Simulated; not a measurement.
# LiHg3: a relaxation, part 2 of 3

The task: find the equilibrium cell of LiHg3.

DFT PBEsol, scalar-relativistic, plane waves, PAW. Earlier steps stand in the parts before.

## Step 3: Relaxing cell and atoms

input.yaml

```yaml
crystal:
  lattice:
    - [6.5264294368, 0.0, 0.0]
    - [-3.2632147184, 5.6520536883, 0.0]
    - [0.0, 0.0, 4.7104625]
  atoms:
    - { symbol: Li, position: [0.66666667, 0.33333333, 0.75] }
    - { symbol: Li, position: [0.33333333, 0.66666667, 0.25] }
    - { symbol: Hg, position: [0.1718989, 0.3437978, 0.75] }
    - { symbol: Hg, position: [0.6562022, 0.8281011, 0.75] }
    - { symbol: Hg, position: [0.1718989, 0.8281011, 0.75] }
    - { symbol: Hg, position: [0.8281011, 0.6562022, 0.25] }
    - { symbol: Hg, position: [0.3437978, 0.1718989, 0.25] }
    - { symbol: Hg, position: [0.8281011, 0.1718989, 0.25] }
basis:
  ecutwfc: 420
kpoints:
  mp_grid: { grid: [6, 6, 8] }
hamiltonian:
  xc: pbesol
scf:
  occupations: { method: gaussian, width: 0.1 }
output:
  forces: true
  stress: true
  eigenvalues: true
relax:
  adjacent_minimum: "off"
  f_tol: 0.005
  max_steps: 80
  cell: { stress_tol: 0.05 }
```

Run with:

```bash
> dft run input.yaml --threads 2 --pin off --max-ram 5120MiB --backend cpu --events-out ev --progress --plain --runs-dir out
```

Log:

```text
Warning: RAYON_NUM_THREADS=2 ignored (pool sized by the plan → 2); use --threads N
Engine: dft, x86_64-unknown-linux-gnu
Pseudopotentials: kind: paw
Pseudopotential: Li, paw, valence charge 3, recommended cutoff 420 eV (normal), Li.paw
Pseudopotential: Hg, paw, valence charge 20, recommended cutoff 420 eV (normal), Hg.paw
Functional definition: PBEsol
  exchange = pbesol_x
  correlation = pbesol_c
Crystal: 8 atoms, lattice volume = 173.758 Å³
Basis set: ecut = 420 eV, 3387 PW (Γ), exchange–correlation on 90×90×64 points (8 copies of the dense FFT grid, shifted against one another)
Bands: 76, of which v1, the nominal top of the filled ones, is band 63 counted from 1 (62 counted from 0)
Symmetry: 24 space group operations
Space group: P63/mmc (ITA 194), of the structure as read, at distance tolerance 5.6e-5 Å
k-points: 35 of 288
Non-local potential: Li, projectors of the file, l = 0: 3, l = 1: 2, l = 2: 1
Non-local potential: Hg, projectors of the file, l = 0: 3, l = 1: 2, l = 2: 2, l = 3: 1
PAW form: soft (Blöchl's): semilocal exchange-correlation on the pseudo side does not see the compensation charge
PAW frozen core: Hg, regenerated for the run's functional, and the local potential with it (the file was generated under x = pbe(κ = 0.804, μ = 0.2195149727645171), c = pbe(β = 0.06672455060314922))
PAW one-centre angular grid: Li, 110 points (default); XC on 64 Gauss nodes
PAW one-centre angular grid: Hg, 590 points (default); XC on 64 Gauss nodes
Initial density: superposition of atomic densities (neutral atoms: chi_scale 0, normalization atom), corrected by the library's trained network
Initial wavefunctions: pseudopotential atomic-orbital guess
Functional: x = pbesol(κ = 0.804, μ = 0.12345679012345678), c = pbesol(β = 0.046)
SCF iter   1: F=—  HF=-82416.063804 eV  |F-HF|=—  |Δ(HF+E_count)|=         —  Δρ=3.45e-3  dr2=2.30e-2  ethr=1.77e-3  ⟨swp⟩=5.9  Hψ=8952  notcnv=0  defer=53
preconditioner: auto → Kerker (q_TF=auto, 2.586 Å⁻¹)  [metal: Δε(μ)=0.030 eV  Ē_g=10.627 eV  σ=0.100 eV  W_gap=0.16  n_scr=44 (ndim 8)  ℏωp=24.2 eV  f_vac=0.000  D(μ)=2.86/eV (n_scr^D=8)]
SCF iter   2: F=—  HF=-82416.060551 eV  |F-HF|=—  |Δ(HF+E_count)|=   3.25e-3  Δρ=1.55e-3  dr2=5.51e-3  ethr=1.83e-5  ⟨swp⟩=2.0  Hψ=4119  notcnv=0  defer=66
SCF iter   3: F=—  HF=-82416.058919 eV  |F-HF|=—  |Δ(HF+E_count)|=   1.63e-3  Δρ=4.68e-4  dr2=8.18e-4  ethr=4.37e-6  ⟨swp⟩=2.2  Hψ=3718  notcnv=0  defer=66
SCF iter   4: F=—  HF=-82416.058766 eV  |F-HF|=—  |Δ(HF+E_count)|=   1.53e-4  Δρ=1.33e-4  dr2=1.24e-4  ethr=6.49e-7  ⟨swp⟩=2.1  Hψ=3362  notcnv=0  defer=66
SCF iter   5: F=—  HF=-82416.058735 eV  |F-HF|=—  |Δ(HF+E_count)|=   3.06e-5  Δρ=4.99e-5  dr2=7.12e-6  ethr=9.81e-8  ⟨swp⟩=2.0  Hψ=3529  notcnv=0  defer=66
SCF iter   6: F=—  HF=-82416.058702 eV  |F-HF|=—  |Δ(HF+E_count)|=   3.35e-5  Δρ=1.28e-5  dr2=5.09e-7  ethr=5.65e-9  ⟨swp⟩=2.0  Hψ=3710  notcnv=0  defer=66
SCF iter   7: F=-82416.058701 eV  HF=-82416.058701 eV  |F-HF|=7.52e-9  |Δ(HF+E_count)|=   7.28e-8  Δρ=3.54e-6  dr2=3.75e-8  ethr=7.94e-11  ⟨swp⟩=9.9  Hψ=11785  notcnv=0
SCF 1 converged in 7 iterations: F = -82416.058701 eV  dr2 = 3.75e-8
relax step   1: F+E_penalty+E_count = -82416.05870147 eV  Δ(F+E_penalty+E_count) = +0.000e0 eV  max|allowed force component| = 4.184e-2 eV/Å  Δτ_max = 0.0000 Å  P = -2.496 GPa  Ω = 173.758 Å³  (7 SCF iters, dr2 threshold 1.00e-7 eV, accepted)
Crystal: 8 atoms, lattice volume = 159.047 Å³
Basis set: ecut = 420 eV, 3087 PW (Γ), exchange–correlation on 90×90×64 points (8 copies of the dense FFT grid, shifted against one another)
Initial density: handed on by an earlier stage of this run
Initial wavefunctions: those handed on with the density
iter 1 solved again at ethr=1.03e-4 eV; its pass at ethr=3.10e-3 eV (dr2=1.30e-1 eV) is discarded
SCF iter   1: F=—  HF=-82416.210819 eV  |F-HF|=—  |Δ(HF+E_count)|=         —  Δρ=5.87e-3  dr2=1.34e-1  ethr=1.03e-4  ⟨swp⟩=1.7  Hψ=11018  notcnv=0
preconditioner: auto → Kerker (q_TF=auto, 2.624 Å⁻¹)  [metal: Δε(μ)=0.018 eV  Ē_g=11.080 eV  σ=0.100 eV  W_gap=0.10  n_scr=44 (ndim 8)  ℏωp=25.3 eV  f_vac=0.000  D(μ)=2.62/eV (n_scr^D=8)]
SCF iter   2: F=—  HF=-82416.187553 eV  |F-HF|=—  |Δ(HF+E_count)|=   2.33e-2  Δρ=3.45e-3  dr2=5.84e-2  ethr=1.03e-4  ⟨swp⟩=1.0  Hψ=2660  notcnv=0
SCF iter   3: F=—  HF=-82416.171911 eV  |F-HF|=—  |Δ(HF+E_count)|=   1.56e-2  Δρ=1.17e-3  dr2=5.73e-3  ethr=4.64e-5  ⟨swp⟩=2.3  Hψ=3805  notcnv=0
SCF iter   4: F=—  HF=-82416.170347 eV  |F-HF|=—  |Δ(HF+E_count)|=   1.56e-3  Δρ=4.18e-4  dr2=7.37e-4  ethr=4.55e-6  ⟨swp⟩=2.0  Hψ=2866  notcnv=0
SCF iter   5: F=—  HF=-82416.170150 eV  |F-HF|=—  |Δ(HF+E_count)|=   1.96e-4  Δρ=1.60e-4  dr2=5.11e-5  ethr=5.85e-7  ⟨swp⟩=2.0  Hψ=3922  notcnv=0
SCF iter   6: F=—  HF=-82416.170143 eV  |F-HF|=—  |Δ(HF+E_count)|=   7.05e-6  Δρ=5.57e-5  dr2=4.12e-6  ethr=4.06e-8  ⟨swp⟩=2.1  Hψ=4359  notcnv=0
SCF iter   7: F=-82416.170142 eV  HF=-82416.170142 eV  |F-HF|=4.01e-8  |Δ(HF+E_count)|=   9.90e-7  Δρ=1.11e-5  dr2=2.20e-7  ethr=6.35e-10  ⟨swp⟩=7.1  Hψ=11391  notcnv=0
SCF 2 converged in 7 iterations: F = -82416.170142 eV  dr2 = 2.20e-7
relax step   2: F+E_penalty+E_count = -82416.17014235 eV  Δ(F+E_penalty+E_count) = -1.114e-1 eV  max|allowed force component| = 5.915e-2 eV/Å  Δτ_max = 0.0096 Å  P = +0.807 GPa  Ω = 159.047 Å³  energy of the carried Pulay correction = +3.150e-3 eV  (7 SCF iters, dr2 threshold 8.00e-7 eV, accepted)
Crystal: 8 atoms, lattice volume = 161.317 Å³
Basis set: ecut = 420 eV, 3159 PW (Γ), exchange–correlation on 90×90×64 points (8 copies of the dense FFT grid, shifted against one another)
iter 1 solved again at ethr=4.28e-6 eV; its pass at ethr=3.10e-3 eV (dr2=5.40e-3 eV) is discarded
SCF iter   1: F=—  HF=-82416.186878 eV  |F-HF|=—  |Δ(HF+E_count)|=         —  Δρ=1.15e-3  dr2=5.70e-3  ethr=4.28e-6  ⟨swp⟩=2.0  Hψ=11366  notcnv=0
preconditioner: auto → Kerker (q_TF=auto, 2.618 Å⁻¹)  [metal: Δε(μ)=0.045 eV  Ē_g=11.109 eV  σ=0.100 eV  W_gap=0.24  n_scr=44 (ndim 8)  ℏωp=25.1 eV  f_vac=0.000  D(μ)=2.53/eV (n_scr^D=8)]
SCF iter   2: F=—  HF=-82416.185984 eV  |F-HF|=—  |Δ(HF+E_count)|=   8.94e-4  Δρ=6.69e-4  dr2=2.49e-3  ethr=4.28e-6  ⟨swp⟩=1.0  Hψ=2660  notcnv=0
SCF iter   3: F=—  HF=-82416.185350 eV  |F-HF|=—  |Δ(HF+E_count)|=   6.34e-4  Δρ=2.00e-4  dr2=2.49e-4  ethr=1.97e-6  ⟨swp⟩=2.6  Hψ=3794  notcnv=0
SCF iter   4: F=—  HF=-82416.185267 eV  |F-HF|=—  |Δ(HF+E_count)|=   8.29e-5  Δρ=8.42e-5  dr2=2.60e-5  ethr=1.98e-7  ⟨swp⟩=2.0  Hψ=2841  notcnv=0
SCF iter   5: F=—  HF=-82416.185260 eV  |F-HF|=—  |Δ(HF+E_count)|=   6.87e-6  Δρ=3.36e-5  dr2=2.03e-6  ethr=2.06e-8  ⟨swp⟩=2.0  Hψ=3905  notcnv=0
SCF iter   6: F=-82416.185260 eV  HF=-82416.185260 eV  |F-HF|=4.88e-8  |Δ(HF+E_count)|=   2.87e-7  Δρ=7.60e-6  dr2=1.32e-7  ethr=6.35e-10  ⟨swp⟩=6.6  Hψ=11012  notcnv=0
SCF 3 converged in 6 iterations: F = -82416.185260 eV  dr2 = 1.32e-7
relax step   3: F+E_penalty+E_count = -82416.18525995 eV  Δ(F+E_penalty+E_count) = -1.512e-2 eV  max|allowed force component| = 5.561e-3 eV/Å  Δτ_max = 0.0045 Å  P = +0.003 GPa  Ω = 161.317 Å³  energy of the carried Pulay correction = +2.646e-3 eV  (6 SCF iters, dr2 threshold 8.00e-7 eV, accepted)
Crystal: 8 atoms, lattice volume = 161.045 Å³
Basis set: ecut = 420 eV, 3147 PW (Γ), exchange–correlation on 90×90×64 points (8 copies of the dense FFT grid, shifted against one another)
iter 1 solved again at ethr=2.00e-7 eV; its pass at ethr=3.10e-3 eV (dr2=2.52e-4 eV) is discarded
SCF iter   1: F=—  HF=-82416.188507 eV  |F-HF|=—  |Δ(HF+E_count)|=         —  Δρ=4.04e-4  dr2=2.17e-4  ethr=2.00e-7  ⟨swp⟩=2.9  Hψ=13291  notcnv=0
preconditioner: auto → Kerker (q_TF=auto, 2.619 Å⁻¹)  [metal: Δε(μ)=0.079 eV  Ē_g=11.110 eV  σ=0.100 eV  W_gap=0.40  n_scr=44 (ndim 8)  ℏωp=25.2 eV  f_vac=0.000  D(μ)=2.07/eV (n_scr^D=8)]
SCF iter   2: F=—  HF=-82416.188489 eV  |F-HF|=—  |Δ(HF+E_count)|=   1.76e-5  Δρ=2.59e-4  dr2=1.05e-4  ethr=1.72e-7  ⟨swp⟩=1.0  Hψ=2660  notcnv=0
SCF iter   3: F=—  HF=-82416.188484 eV  |F-HF|=—  |Δ(HF+E_count)|=   5.35e-6  Δρ=4.56e-5  dr2=3.78e-6  ethr=8.35e-8  ⟨swp⟩=2.6  Hψ=3951  notcnv=0
SCF iter   4: F=-82416.188484 eV  HF=-82416.188484 eV  |F-HF|=1.04e-7  |Δ(HF+E_count)|=   2.47e-7  Δρ=9.95e-6  dr2=2.76e-7  ethr=3.37e-10  ⟨swp⟩=4.5  Hψ=10231  notcnv=0
SCF 4 converged in 4 iterations: F = -82416.188484 eV  dr2 = 2.76e-7
relax step   4: F+E_penalty+E_count = -82416.18848376 eV  Δ(F+E_penalty+E_count) = -3.224e-3 eV  max|allowed force component| = 8.238e-4 eV/Å  Δτ_max = 0.0037 Å  P = +0.035 GPa  Ω = 161.045 Å³  energy of the carried Pulay correction = +2.706e-3 eV  (4 SCF iters, dr2 threshold 4.24e-7 eV, accepted)
Initial wavefunctions: pseudopotential atomic-orbital guess (no wavefunctions were taken with the density)
iter 1 solved again at ethr=2.08e-8 eV; its pass at ethr=3.10e-3 eV (dr2=2.62e-5 eV) is discarded
SCF iter   1: F=—  HF=-82416.185613 eV  |F-HF|=—  |Δ(HF+E_count)|=         —  Δρ=1.76e-4  dr2=8.38e-6  ethr=2.08e-8  ⟨swp⟩=3.8  Hψ=16020  notcnv=0
preconditioner: auto → Kerker (q_TF=auto, 2.619 Å⁻¹)  [metal: Δε(μ)=0.078 eV  Ē_g=11.111 eV  σ=0.100 eV  W_gap=0.40  n_scr=44 (ndim 8)  ℏωp=25.2 eV  f_vac=0.000  D(μ)=2.08/eV (n_scr^D=8)]
SCF iter   2: F=—  HF=-82416.185614 eV  |F-HF|=—  |Δ(HF+E_count)|=   1.24e-6  Δρ=9.07e-5  dr2=2.11e-6  ethr=6.65e-9  ⟨swp⟩=2.3  Hψ=4866  notcnv=0
SCF iter   3: F=—  HF=-82416.185615 eV  |F-HF|=—  |Δ(HF+E_count)|=   1.50e-6  Δρ=1.26e-5  dr2=1.07e-7  ethr=1.68e-9  ⟨swp⟩=2.3  Hψ=4882  notcnv=0
SCF iter   4: F=—  HF=-82416.185615 eV  |F-HF|=—  |Δ(HF+E_count)|=   1.96e-8  Δρ=2.01e-6  dr2=1.61e-8  ethr=8.52e-11  ⟨swp⟩=2.5  Hψ=3900  notcnv=0
SCF iter   5: F=—  HF=-82416.185615 eV  |F-HF|=—  |Δ(HF+E_count)|=   3.48e-9  Δρ=5.47e-7  dr2=1.15e-9  ethr=1.28e-11  ⟨swp⟩=2.3  Hψ=3921  notcnv=0
SCF iter   6: F=—  HF=-82416.185615 eV  |F-HF|=—  |Δ(HF+E_count)|=  1.89e-10  Δρ=1.64e-7  dr2=8.17e-11  ethr=1.00e-12  ⟨swp⟩=2.8  Hψ=3905  notcnv=0
SCF iter   7: F=-82416.185615 eV  HF=-82416.185615 eV  |F-HF|=0.00e0  |Δ(HF+E_count)|=  2.91e-11  Δρ=6.25e-8  dr2=1.13e-11  ethr=1.00e-12  ⟨swp⟩=4.5  Hψ=7749  notcnv=0
SCF 5 converged in 7 iterations: F = -82416.185615 eV  dr2 = 1.13e-11
relax step   5: F+E_penalty+E_count = -82416.18561548 eV  Δ(F+E_penalty+E_count) = +2.868e-3 eV  max|allowed force component| = 9.627e-4 eV/Å  Δτ_max = 0.0000 Å  P = +0.037 GPa  Ω = 161.045 Å³  stress off target by 4.46e-2 GPa  SCF on the basis re-selected at this cell (its energy is not comparable with the rows above)  (7 SCF iters)
basis re-selected at this cell: Δ(F+E_penalty+E_count) = +2.868e-3 eV, ΔP = +0.002 GPa vs the last step (what re-selecting the basis moved, of the pressure what is left beyond the Pulay correction that the steps carried, after the strain that the cell walked since its last selection, with what the two solves' SCF thresholds leave and, on support functions, any second-order correction that the steps lacked; it is no measure of the basis error at this ecutwfc). This SCF's stress stands 4.46e-2 GPa from its target on what of the cell is left free (relax.cell.stress_tol is 5.00e-2 GPa) and its largest allowed force component is 9.63e-4 eV/Å (relax.f_tol is 5.00e-3 eV/Å): within both
SCF converged after 7 iterations
Free energy (F): -82416.185615 eV
Harris-Foulkes:  -82416.185615 eV  (|F-HF|=0.00e0)
Internal energy: -82416.175232 eV  (E = F + TS)
E sigma→0 (E₀):  -82416.180424 eV
Entropy (-TS):   -0.010384 eV (-1.298 meV/atom)
Fermi energy:    13.761516 eV
--- Per-component energies (eV) ---
  E_band       = -2600.853179
  E_kinetic    = 3669.653637
  E_local      = -16542.109436  (includes V_loc(G=0)·N_el)
  E_nonlocal   = 384.651223
  E_hartree    = 7086.536566
  E_xc         = -1339.106842
  E_vxc        = -1603.328256  (∫ρ·V_xc dr)
  E_paw        = -58840.155466  (= ΣΔE_a)
  E_vpaw       = -2682.798797  (= ΣTr[D̂ρ^β])
  E_aug_tail   = 0.005394  (compensation charges beyond the density's cutoff)
  E_ewald      = -16837.622215
  E_core_change = 1.971908  (= ΣΔE_core)
  E_smearing   = -0.010384  (= −TS)
  E_closure    = -0.000000  (closes the sum)
  Σ components = -82416.185615   (vs F -82416.185615, Δ=0.00e0)
--- Forces (eV/Å), atoms counted from 1 ---
  atom   1  Li     0.00000000    -0.00000000     0.00000000
  atom   2  Li     0.00000000     0.00000000     0.00000000
  atom   3  Hg     0.00000000     0.00096272     0.00000000
  atom   4  Hg    -0.00083374    -0.00048136     0.00000000
  atom   5  Hg     0.00083374    -0.00048136     0.00000000
  atom   6  Hg     0.00000000    -0.00096272     0.00000000
  atom   7  Hg     0.00083374     0.00048136     0.00000000
  atom   8  Hg    -0.00083374     0.00048136     0.00000000
  max |Σ_I F_I| component: 1.52e-18 eV/Å
--- Stress (GPa, compression-positive) ---
        0.044602       0.000000       0.000000
        0.000000       0.044602       0.000000
        0.000000       0.000000       0.021829
  P = ⅓ Tr σ = 0.0370 GPa (0.370 kbar)
--- Band table (eV; the first three rows and the last of 35) ---
  k-point 0: bands = ["-101.4505", "-101.4489", "-101.4489", "-101.4480", "-101.4477", "-101.4477", "-49.8686", "-49.8516", "-49.8516", "-49.8443", "-49.8347", "-49.8347", "-49.8311", "-49.8303", "-49.8303", "-49.8267", "-49.8246", "-49.8246", "-49.8140", "-49.8021", "-49.8005", "-49.8005", "-49.7987", "-49.7987", "-32.3406", "-32.3404", "4.4826", "5.4802", "5.5067", "5.5326", "5.5853", "5.5853", "5.7004", "5.7004", "5.9235", "5.9643", "5.9643", "6.0607", "6.3626", "6.3626", "6.7523", "6.7523", "6.7903", "6.8624", "7.0158", "7.0158", "7.1179", "7.1179", "7.2926", "7.2926", "7.4311", "7.4311", "7.4770", "7.4770", "7.6669", "7.8729", "7.9982", "10.9277", "10.9277", "11.1302", "11.1302", "11.4988", "11.8391", "12.4900", "15.7520", "17.9795", "17.9795", "18.0731", "18.0731", "18.1085", "18.1085", "18.6642", "19.9700", "20.4838", "20.4838", "20.8406"]
  k-point 1: bands = ["-101.4504", "-101.4488", "-101.4488", "-101.4481", "-101.4477", "-101.4477", "-49.8671", "-49.8534", "-49.8534", "-49.8445", "-49.8355", "-49.8355", "-49.8316", "-49.8316", "-49.8310", "-49.8258", "-49.8205", "-49.8205", "-49.8154", "-49.8030", "-49.8006", "-49.8006", "-49.7988", "-49.7988", "-32.3406", "-32.3404", "4.5782", "5.4507", "5.5174", "5.5658", "5.6164", "5.6164", "5.6447", "5.6447", "6.0049", "6.0182", "6.0182", "6.1178", "6.2782", "6.2782", "6.5605", "6.8349", "6.8349", "7.0284", "7.0355", "7.0355", "7.0966", "7.0966", "7.2529", "7.2529", "7.2916", "7.2916", "7.6456", "7.6730", "7.6730", "7.8688", "7.9352", "10.5851", "10.9913", "10.9913", "11.2755", "11.2755", "11.8985", "12.9798", "16.1730", "16.2249", "16.2249", "17.2179", "17.2179", "18.4621", "19.7415", "20.1610", "20.1610", "20.6035", "20.6035", "21.0668"]
  k-point 2: bands = ["-101.4501", "-101.4487", "-101.4487", "-101.4484", "-101.4478", "-101.4478", "-49.8631", "-49.8558", "-49.8558", "-49.8455", "-49.8428", "-49.8428", "-49.8306", "-49.8254", "-49.8254", "-49.8231", "-49.8189", "-49.8163", "-49.8163", "-49.8057", "-49.8008", "-49.8008", "-49.7994", "-49.7994", "-32.3406", "-32.3404", "4.8249", "5.3979", "5.5543", "5.5893", "5.5893", "5.6976", "5.7013", "5.7013", "6.0609", "6.0609", "6.0898", "6.0898", "6.1947", "6.2805", "6.2844", "6.9791", "6.9791", "6.9872", "6.9872", "7.1176", "7.1176", "7.1243", "7.2130", "7.2130", "7.2937", "7.2937", "7.5153", "7.8155", "7.8155", "7.8362", "7.8570", "9.2799", "11.2002", "11.2002", "11.7100", "11.7100", "12.0775", "13.1824", "14.6130", "14.6130", "15.8798", "15.8798", "17.0335", "18.0678", "19.7797", "21.0717", "21.0717", "21.7155", "22.3538", "22.3538"]
  k-point 34: bands = ["-101.4490", "-101.4490", "-101.4485", "-101.4485", "-101.4483", "-101.4483", "-49.8534", "-49.8534", "-49.8509", "-49.8509", "-49.8446", "-49.8446", "-49.8254", "-49.8254", "-49.8250", "-49.8250", "-49.8176", "-49.8176", "-49.8079", "-49.8079", "-49.8078", "-49.8078", "-49.8015", "-49.8015", "-32.3404", "-32.3404", "5.6964", "5.6964", "5.9084", "5.9084", "5.9091", "5.9091", "6.0662", "6.0662", "6.1716", "6.1716", "6.3401", "6.3401", "6.4998", "6.4998", "6.5838", "6.5838", "6.5979", "6.5979", "6.7007", "6.7007", "6.7462", "6.7462", "7.0538", "7.0538", "7.0754", "7.0754", "7.4260", "7.4260", "7.6799", "7.6799", "8.7920", "8.7920", "9.1484", "9.1484", "10.0253", "10.0253", "15.0088", "15.0088", "15.6632", "15.6632", "16.5002", "16.5002", "19.9361", "19.9361", "19.9733", "19.9733", "21.5123", "21.5123", "21.5355", "21.5355"]
--- Relaxed structure (4 steps of the walk, 4 accepted, 1 SCFs on fresh bases) ---
  F+E_penalty+E_count = -82416.18561548 eV   max|allowed force component| = 9.627e-4 eV/Å   (the final SCF, on the basis selected at the relaxed cell)
  cell:  # Å, volume = 161.0449 Å³
    - [6.268453921215695, 0.0, 0.0]
    - [-3.1342269606078474, 5.42864033822497, 0.0]
    - [0.0, 0.0, 4.732551659881872]
  atoms:
    - { symbol: Li, position: [0.6666666666666666, 0.3333333333333333, 0.75] }
    - { symbol: Li, position: [0.3333333333333333, 0.6666666666666666, 0.24999999999999997] }
    - { symbol: Hg, position: [0.17112248610625105, 0.3422449722125021, 0.75] }
    - { symbol: Hg, position: [0.6577550277874978, 0.828877513893749, 0.75] }
    - { symbol: Hg, position: [0.17112248610625108, 0.828877513893749, 0.75] }
    - { symbol: Hg, position: [0.828877513893749, 0.6577550277874978, 0.24999999999999997] }
    - { symbol: Hg, position: [0.34224497221250205, 0.17112248610625105, 0.24999999999999997] }
    - { symbol: Hg, position: [0.8288775138937489, 0.17112248610625105, 0.24999999999999997] }
```

Wall time 16 s (2 threads of AMD EPYC 9R45 (Zen 5), shared host); peak memory 0.75 GiB.

Step by step:

```csv
step,E - E(step 1) (eV/cell),largest force component (eV/Å),pressure (GPa),volume (Å³)
1,0.0000,0.0418,-2.50,173.76
2,-0.1114,0.0591,0.81,159.05
3,-0.1266,0.0056,0.00,161.32
4,-0.1298,0.0008,0.04,161.04
5,-0.1269,0.0010,0.04,161.04
```

Step 1 is the start. Step 5 repeats the geometry before it on a plane-wave basis chosen anew for that cell, so its energy need not be comparable with the rows above.

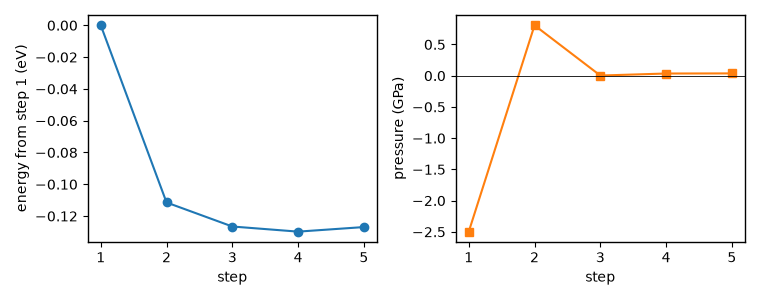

Energy and pressure along the relaxation.

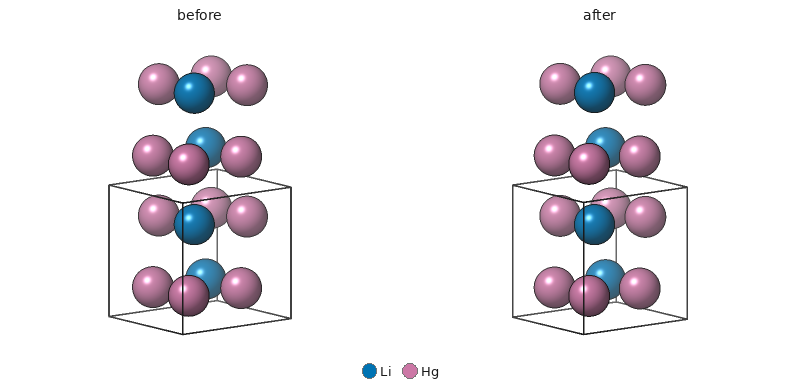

Before and after, at one scale.

|  | before | after | change |
| --- | --- | --- | --- |
| a (Å) | 6.526 | 6.268 | -4.0 % |
| b (Å) | 6.526 | 6.268 | -4.0 % |
| c (Å) | 4.710 | 4.733 | +0.5 % |
| volume (Å³/atom) | 21.72 | 20.13 | -7.3 % |
| shortest distance (Å) | 2.979 | 2.950 | -1.0 % |
| space group (0.01 Å) | P6_3/mmc | P6_3/mmc | same |

The run keeps the 24 symmetry operations of the start, so it could not have lowered the symmetry.

(Part 2 of 3 ends here.)
